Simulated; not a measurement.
```xyz
10
Lattice="3.1962 0.0000 0.0000 -1.5981 2.7680 0.0000 0.0000 0.0000 26.0913" Properties=species:S:1:pos:R:3 pbc="T T T"
P     0.0000    0.0000    7.6239
B     0.0000    1.8454    8.1501
P     0.0000    1.8454   10.1320
B     1.5981    0.9227   10.7736
P     1.5981    0.9227   12.7305
B     0.0000    0.0000   13.3815
P     0.0000    0.0000   15.3461
B     0.0000    1.8454   15.9802
P     0.0000    1.8454   18.0226
B     1.5981    0.9227   18.3161
```

Theory: DFT PBEsol, scalar-relativistic, plane waves, PAW.

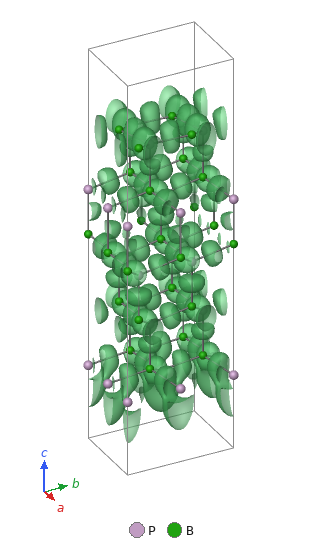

BP (slab). Isosurface of the electron localisation function at 0.8 (green), seen slightly off an axis. Only the valence region is drawn (cores and ρ < 0.01 e/Å³ removed). Sticks mark near contacts.

In a PAW calculation such maps are meaningful between the atoms, not at the nuclei.

> Where are the electrons localised?

At this value the surface marks out 16 regions between bonded B–P atoms and one region on P in which the atom's valence shell and bonds are merged, counted in one cell of 10 atoms. Counts are for one cell; the picture repeats the cell along the surface.

Values along some short contacts:
B–P (1.87 Å): the ELF peaks at about 0.95 between the atoms. B–P (1.92 Å): the ELF peaks at about 0.95 between the atoms.

Timing: the PBEsol relaxation behind this (10 atoms in its input) took 69 s of wall time on one thread (processor not recorded). Command: `dft run input.yaml --threads 1 --pin off --max-ram 3072MiB --backend cpu --events-out ev --progress --plain --runs-dir out`. The program was a development build.
